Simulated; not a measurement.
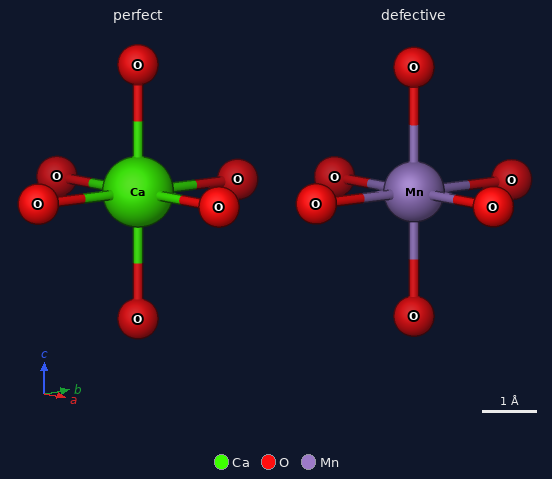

Left: perfect CaO. Right: the same region with one point defect, after relaxing the atoms in a supercell of 32 sites. The picture is a ball-and-stick view of the atoms within 3.3 Å of one point, seen from a free direction.

Computed with DFT PBE, scalar-relativistic, plane waves, PAW. (plane-wave cutoff 420 eV; k-point mesh 2 × 2 × 2; occupations gaussian; smearing width 0.01 eV; mesh shifted by (0.5, 0.5, 0.5); collinear spin) The cell is small and the k-mesh coarse, so the numbers are rough. The axes drawn are those of the host's conventional cell.

Question: Which defect is it?

Answer: A calcium atom is replaced by manganese.

The charge state of the cell is 0.

Question: How does the lattice respond?

Answer: In the host the Ca atom has 6 O at 2.42 Å; the Mn atom ends with 6 O at 2.37 Å. Of the host's atoms, an oxygen atom moves furthest from its site, by 0.05 Å. The cell's net moment is 5.00 μB. Relaxing the atoms from the host's sites lowers the energy by 0.08 eV. At a tolerance of 0.02 Å the relaxed supercell has space group Im-3m.

Wall-clock times with 32 atoms in the input, where recorded: PBE single point, 3.3 s on 4 threads of Arm Neoverse V2; PBE relaxation, 48 s on 4 threads of Arm Neoverse V1. The times give a sense of scale, and aren't a controlled comparison. The machines were shared with other jobs. The program was a development build.
